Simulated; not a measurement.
TiSi: several calculations on one system

Part 1: Relaxation

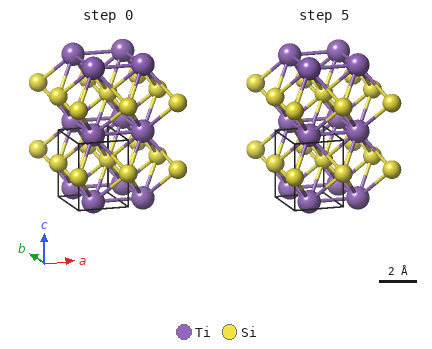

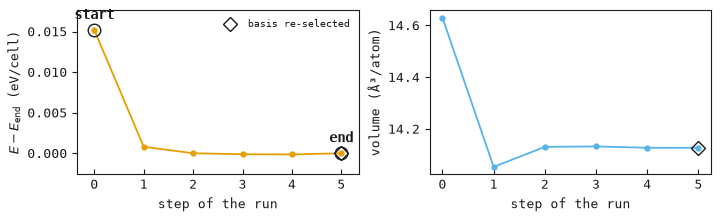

First and last geometry of a relaxation of solid TiSi (set up in Cmmm), with the history of the run. A ball-and-stick model of the cell of the calculation, repeated 2 × 2 × 2 with one cell outlined, seen from a free direction.

Computed with DFT PBEsol, scalar-relativistic, plane waves, PAW. (plane-wave cutoff 420 eV; k-point mesh 16 × 16 × 12; occupations gaussian; smearing width 0.1 eV; no spin polarisation; cell and atoms relaxed; force threshold 0.005 eV/Å; at most 80 steps)

**Did the run converge, and what did it change?**

It converged. The atoms keep their places relative to the cell (all moves are under 0.005 Å). Cell: a = b 2.790 → 2.742 Å (−1.7 %), c 3.804 → 3.793 Å (−0.3 %), γ 98.8° → 97.8°. Volume −3.4 %. Among the contacts that change: Ti–Ti 2.790 → 2.742 Å, Si–Ti 2.846 → 2.805 Å, Si–Ti 2.630 → 2.616 Å. The space group stays Cmmm (No. 65). Over 4 accepted moves (5 points after the start) the energy falls by 15.2 meV per cell of the calculation. All forces vanish by symmetry, so only the cell relaxes. Pressure: −4.34 GPa at the start and 0.00 GPa at the end. At 1 point the geometry stayed and the basis and grid were re-selected for the new cell (energy shift of 0.1 meV per cell of the calculation at most each time). Cost: 63 s on 1 thread of AMD EPYC 7R43 64-Core Processor (Zen 3), on a shared host, peak memory 0.54 GiB.

Part 2: Scan

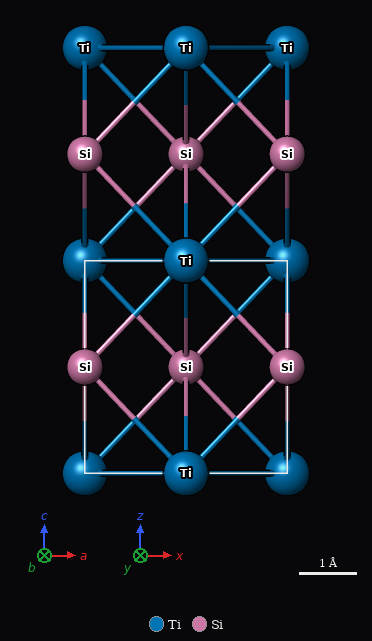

Energy scan for solid TiSi (Cmmm), in which the ratio of the cell's length along z to its lengths across, counted as 1 for the reference, is changed at fixed volume (a c/a path), with the atoms kept at their fractional coordinates. x, y and z are the Cartesian axes of the input. The picture shows the reference cell. A ball-and-stick model of the conventional cell (2 times the calculation's cell), repeated 1 × 2 × 2 with one cell outlined, seen along the b axis. Lengths and directions refer to the drawn axes.

Method: DFT PBEsol, scalar-relativistic, plane waves, PAW. (plane-wave cutoff 420 eV; k-point mesh 24 × 24 × 18; occupations gaussian; smearing width 0.15 eV; no spin polarisation). Energies (free energies at the smearing named) are counted from the relaxed crystal.

The input:
```yaml
crystal:
  lattice:
    - [1.8026697261, -2.0662876276, 0.0]
    - [1.8026697261, 2.0662876276, 0.0]
    - [0.0, 0.0, 3.7927044821]
  atoms:
    - { symbol: Ti, position: [0.5, 0.5, 0.0] }
    - { symbol: Si, position: [0.0, 0.0, 0.5] }
basis:
  ecutwfc: 420
kpoints:
  mp_grid: { grid: [24, 24, 18] }
hamiltonian:
  xc: pbesol
scf:
  occupations: { method: gaussian, width: 0.15 }
output:
  forces: true
  stress: true
  eigenvalues: true
  write_density: true
  write_potential: true
  elf: true
  volumetric_format: npy
```

Run as
```bash
dft run input.yaml --threads 1 --pin off --max-ram 2560MiB --backend cpu --events-out ev --progress --plain --runs-dir out
```

Question: Give the energy at each point (the relative ratio: 0.80, 0.85, 0.92, 0.96, 1.00, 1.05, 1.10, 1.20).

Answer:
| axial ratio over its reference value | energy change (meV/atom) |
| --- | --- |
| 0.80 | 135.3 |
| 0.85 | 82.8 |
| 0.92 | 24.5 |
| 0.96 | 6.0 |
| 1.00 | 0.0 |
| 1.05 | 9.4 |
| 1.10 | 35.1 |
| 1.20 | 136.0 |

Of the computed points the lowest is at the relative ratio 1.00, 0.0 meV/atom. The distortion keeps the space group Cmmm. At the relative ratio 0.80 the cell of the drawing goes a 3.605 → 3.884 Å, b 4.133 → 4.452 Å, c 3.793 → 3.268 Å.

Part 3: Scan

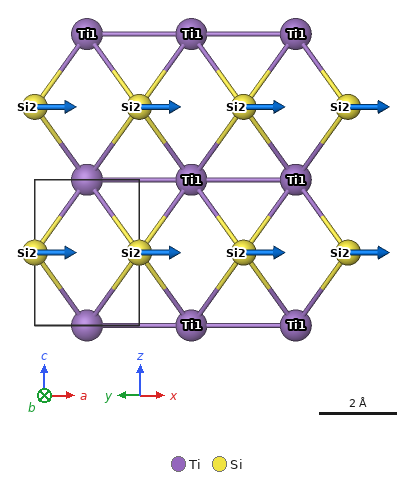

A scan of crystalline TiSi (Cmmm): the whole Si sublattice is shifted rigidly, along Cartesian [1 -1 0], all else fixed. The picture shows the reference cell. The blue arrows give the direction of positive displacement. Style: ball-and-stick. Shown: the cell of the calculation, repeated 3 × 2 × 2 with one cell outlined, along the b axis.

These are results of DFT PBEsol, scalar-relativistic, plane waves, PAW, not measurements. Set-up: plane-wave cutoff 420 eV; k-point mesh 22 × 22 × 16; occupations gaussian; smearing width 0.15 eV; no spin polarisation. Energies (free energies at the smearing named) are counted from the relaxed crystal.

The input:
```yaml
crystal:
  lattice:
    - [1.8026697261, -2.0662876276, 0.0]
    - [1.8026697261, 2.0662876276, 0.0]
    - [0.0, 0.0, 3.7927044821]
  atoms:
    - { symbol: Ti, position: [0.5, 0.5, 0.0] }
    - { symbol: Si, position: [0.0, 0.0, 0.5] }
basis:
  ecutwfc: 420
kpoints:
  mp_grid: { grid: [22, 22, 16] }
hamiltonian:
  xc: pbesol
scf:
  occupations: { method: gaussian, width: 0.15 }
output:
  forces: true
  stress: true
  eigenvalues: true
  write_density: true
  write_potential: true
  elf: true
  volumetric_format: npy
```

Command:
```bash
dft run input.yaml --threads 1 --pin off --max-ram 2560MiB --backend cpu --events-out ev --progress --plain --runs-dir out
```

### Give the energy at each point (the displacement: −0.100, −0.050, 0.000, 0.025, 0.075 Å).

| displacement (Å) | energy change (meV/cell) |
| --- | --- |
| −0.100 | 18.9 |
| −0.050 | 4.7 |
| 0.000 | 0.0 |
| 0.025 | 1.2 |
| 0.075 | 10.6 |

Of the computed points the lowest is at the displacement 0.00 Å, 0.0 meV/cell. At the ends of the scan the energy is 18.9 meV/cell (−0.10 Å) and 10.6 meV/cell (0.075 Å). A fit over the points gives a curvature at zero of about 3.8 eV/Å² per cell. At the highest point the shortest interatomic distance is 2.57 Å, against 2.62 Å in the reference. The distortion takes the space group from Cmmm to Pm.

The computed profile:

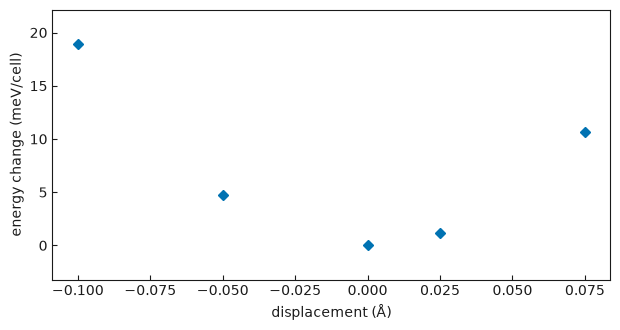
